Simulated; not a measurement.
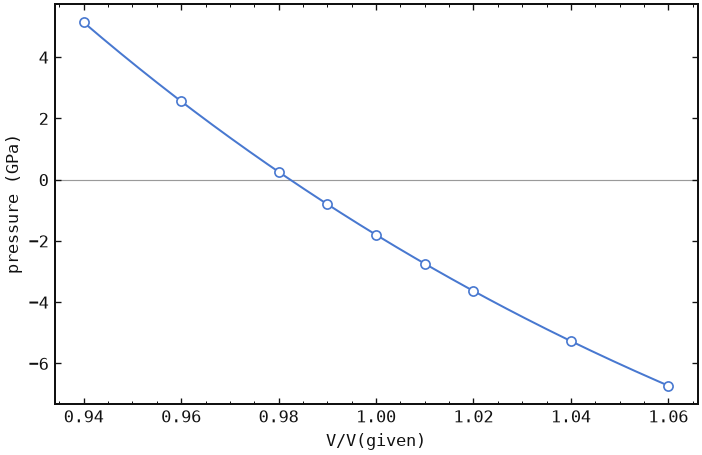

The picture above shows the pressure against V/V(given) for MgPd, space group Pm-3m (No. 221).

Cell as given: a = 3.160 Å, b = 3.160 Å, c = 3.160 Å, α = 90.00°, β = 90.00°, γ = 90.00°; 2 atoms.

How it was computed, with an electronic-structure code: periodic Kohn-Sham DFT of a crystal at fixed atoms, scaled to the stated factor times the given cell; pressure positive in compression. Level: PBEsol.

```csv
setting,value
method,all-electron PAW
relativity,scalar
k mesh,12×12×12
occupations,Fermi–Dirac
smearing width,0.03 eV
nucleus,Gaussian
```

V(given) is 15.78 Å³/atom.

**Read off the course of the pressure.**

It falls from 5.1 GPa at V/V(given) 0.94 to −6.7 GPa at 1.06, and changes sign near 0.98.

**What does the calculation give for the volume at zero pressure from a fit of the pressures?**

15.5 Å³/atom.

The computed values:

| V/V(given) | pressure (GPa) |
| --- | --- |
| 0.94 | 5.1 |
| 0.96 | 2.6 |
| 0.98 | 0.3 |
| 0.99 | −0.8 |
| 1.00 | −1.8 |
| 1.01 | −2.7 |
| 1.02 | −3.6 |
| 1.04 | −5.3 |
| 1.06 | −6.7 |

Timing: 9 timed runs behind this (inputs of 2 atoms) needed 5 to 8.4 s of wall time each (median 5.1 s), on one thread of Arm Neoverse V2. Launch command: `dft run input.yaml --threads 1 --pin off --max-ram 3072MiB --backend cpu --events-out ev --progress --plain --runs-dir out`. The hosts were shared, and the program was a development build.
